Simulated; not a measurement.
## Electronic structure of AlSi₈C₈ (slab) in real space

The calculation's input:

```
crystal:
  lattice:
    - [6.152, 0.0, 0.0]
    - [-3.076, 5.327788, 0.0]
    - [0.0, 0.0, 16.46748]
  atoms:
    - { symbol: Si, position: [0.1666667, 0.3333333, 0.0607257] }
    - { symbol: Si, position: [0.3333333, 0.1666667, 0.2139975] }
    - { symbol: C, position: [0.1666667, 0.3333333, 0.178745] }
    - { symbol: C, position: [0.3333333, 0.1666667, 0.3320168] }
    - { symbol: Si, position: [0.1666667, 0.8333333, 0.0607257] }
    - { symbol: Si, position: [0.3333333, 0.6666667, 0.2139975] }
    - { symbol: C, position: [0.1666667, 0.8333333, 0.178745] }
    - { symbol: C, position: [0.3333333, 0.6666667, 0.3320168] }
    - { symbol: Si, position: [0.6666667, 0.3333333, 0.0607257] }
    - { symbol: Si, position: [0.8333333, 0.1666667, 0.2139975] }
    - { symbol: C, position: [0.6666667, 0.3333333, 0.178745] }
    - { symbol: C, position: [0.8333333, 0.1666667, 0.3320168] }
    - { symbol: Si, position: [0.6666667, 0.8333333, 0.0607257] }
    - { symbol: Si, position: [0.8333333, 0.6666667, 0.2139975] }
    - { symbol: C, position: [0.6666667, 0.8333333, 0.178745] }
    - { symbol: C, position: [0.8333333, 0.6666667, 0.3320168] }
    - { symbol: Al, position: [0.5257728, 0.488315, 0.4024587] }
basis:
  ecutwfc: 420.0
kpoints:
  mp_grid: { grid: [4, 4, 1] }
hamiltonian:
  xc: pbe
  dispersion: d3bj
  pseudopotentials: { kind: paw, paw: { folder: soft_1 } }
scf:
  occupations: { method: fermi_dirac, width: 0.1 }
  lower_state_search: "off"
relax:
  f_tol: 0.03
  max_steps: 60
  adjacent_minimum: "off"
  constraints: [{ sites: [0, 4, 8, 12] }]
output:
  write_density: true
  write_potential: true
  elf: true
  volumetric_format: npy
```

Run with:

```sh
dft run input.yaml --threads 2 --pin off --max-ram 5120MiB --backend cpu --events-out ev --progress --plain --runs-dir out
```

The fields are those of the run's last geometry, not of the input's.

Relaxed with some atoms or directions held in place (force components of up to 1.5 eV/Å remain); computed without spin polarisation; PAW files of the earlier set (soft_1).

All numbers below come from an electronic-structure code, DFT PBE-D3(BJ), scalar-relativistic, plane waves, PAW.

Core electrons are frozen (PAW), and the valence fields are smoothed inside the atomic spheres.

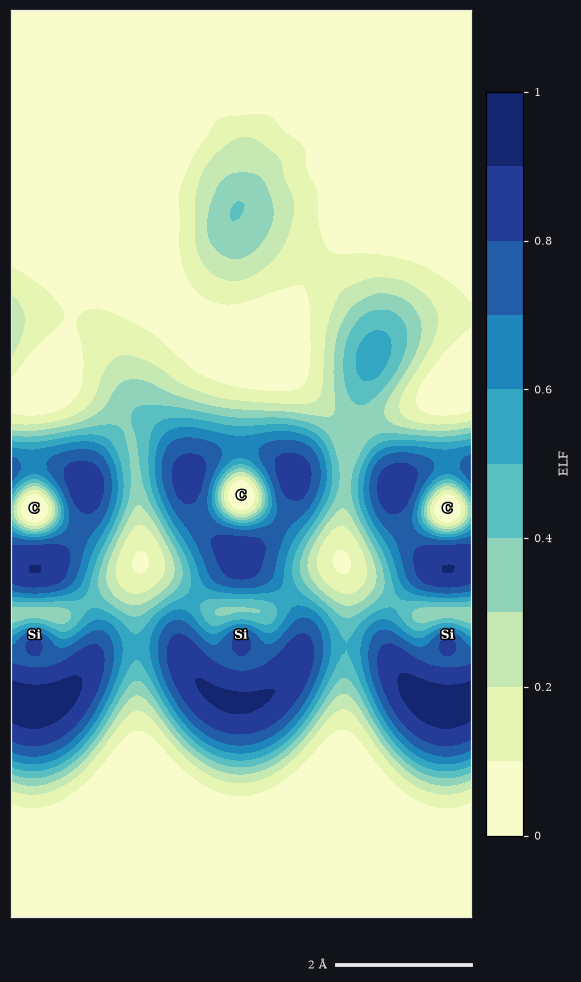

Figure 1. ELF on the (100) plane of the calculation cell, a cut from vacuum to vacuum.

Read the bonding off the picture.

The plane passes through Si and C nuclei.
Atoms just off the plane (Si, 0.9 Å away) can leave unmarked features too.
Si–C (1.88 Å): the ELF peaks at about 0.90 between the atoms.
The ELF also peaks beside Si, away from the bonds: lone-pair regions.

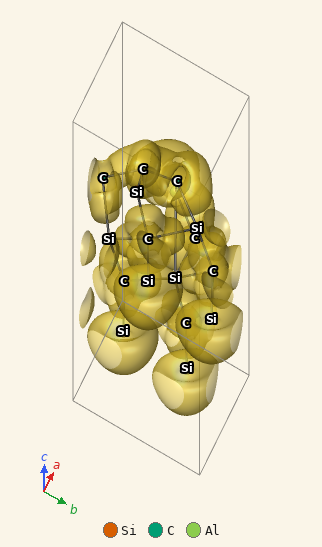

Figure 2. Isosurface of the electron localisation function at 0.7 (yellow), seen at an oblique angle. Only the valence region is drawn (cores and ρ < 0.01 e/Å³ removed). Sticks mark near contacts.

Identify the bonds, lone pairs and shells in this picture.

The surface consists of four regions on C in which the atom's valence shell and bonds are merged, four lobes on Si, pointing away from the bonds (lone pairs) and channels that run through the cell in one direction, counted in one cell of 17 atoms. Counts are for one cell; the picture repeats the cell along the surface. Along the contacts the grid gives the following. C–C (1.37 Å): the ELF peaks at about 0.90 between the atoms. Si–C (1.79 Å): the ELF peaks at about 0.90 between the atoms.

Does the calculation make it a metal, or give it a gap?

It is gapless in this calculation (a metal or semimetal).

Run time: the PBE-D3(BJ) relaxation behind this (17 atoms in its input) needed 3.9 min of wall time on 2 threads of Arm Neoverse V2, with a peak memory of 0.84 GiB. The host was shared with other jobs. The program was a development build.
